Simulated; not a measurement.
Si₄HW₂O (slab)

Input

```
crystal:
  lattice:
    - [3.2024995638, 0.0, 0.0]
    - [0.0, 3.2024995638, 0.0]
    - [0.0, 0.0, 26.3748902232]
  atoms:
    - { symbol: Si, position: [0.0, 0.0, 0.3222762229] }
    - { symbol: W, position: [0.5, 0.5, 0.3713195353] }
    - { symbol: Si, position: [0.0, 0.0, 0.4203628477] }
    - { symbol: Si, position: [0.5, 0.5, 0.4682709324] }
    - { symbol: W, position: [0.0, 0.0, 0.517013509] }
    - { symbol: Si, position: [0.5, 0.5, 0.5646726869] }
    - { symbol: O, position: [0.5, 0.5, 0.6321611195] }
    - { symbol: H, position: [0.5592724178, 0.609942709, 0.6655261873] }
basis:
  ecutwfc: 420
kpoints:
  mp_grid: { grid: [9, 9, 1] }
hamiltonian:
  xc: pbesol
scf:
  occupations: { method: gaussian, width: 0.1 }
output:
  forces: true
  eigenvalues: true
  write_density: true
  write_potential: true
  elf: true
  volumetric_format: npy
relax:
  adjacent_minimum: "off"
  f_tol: 0.03
  max_steps: 70
  constraints: [{ sites: [0, 1, 2] }]
efield:
  axis: 3
  dipole_correction: true
  ramp_width: 0.04
```

Command:

```sh
dft run input.yaml --threads 2 --pin off --max-ram 5120MiB --backend cpu --events-out ev --progress --plain --runs-dir out
```

The fields are those of the run's last geometry, not of the input's.

Relaxed with some atoms or directions held in place (force components of up to 0.3 eV/Å remain); computed without spin polarisation.

Method: DFT PBEsol, scalar-relativistic, plane waves, PAW.

**Predict the valence pseudo-density and electron localisation function between the atoms.**

O–H (0.98 Å): the density is about 3.7 e/Å³ at the midpoint; the ELF climbs to about 1 towards the hydrogen, as it does in any bond to H: an ordinary covalent bond to hydrogen.
Si–O (1.67 Å): the density is about 1.2 e/Å³ at the midpoint; the ELF peaks at about 0.85 between the atoms.
Si–W (2.57 Å): ρ is about 0.47 e/Å³ halfway; the ELF peaks at about 0.80 in the valence shell of Si, 0.9 Å from its nucleus, and is about 0.45 at the midpoint.

**Metal or insulator at this level of theory?**

It is metallic or semimetallic at this level of theory: no gap opens.

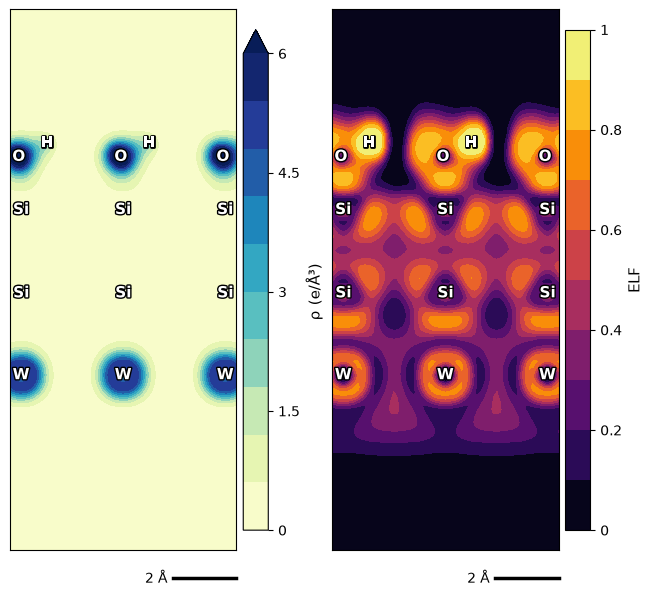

Computed valence pseudo-density and electron localisation function on the (100) plane of the calculation cell, a cut from vacuum to vacuum, in this order. 

The density is the valence pseudo-density of a PAW calculation; it isn't the true density close to the nuclei.

The PBEsol relaxation behind this (8 atoms in its input) took 3.1 min of wall time on 2 threads of Arm Neoverse V2, with a peak memory of 0.66 GiB. The host was shared with other jobs. The program was a development build.
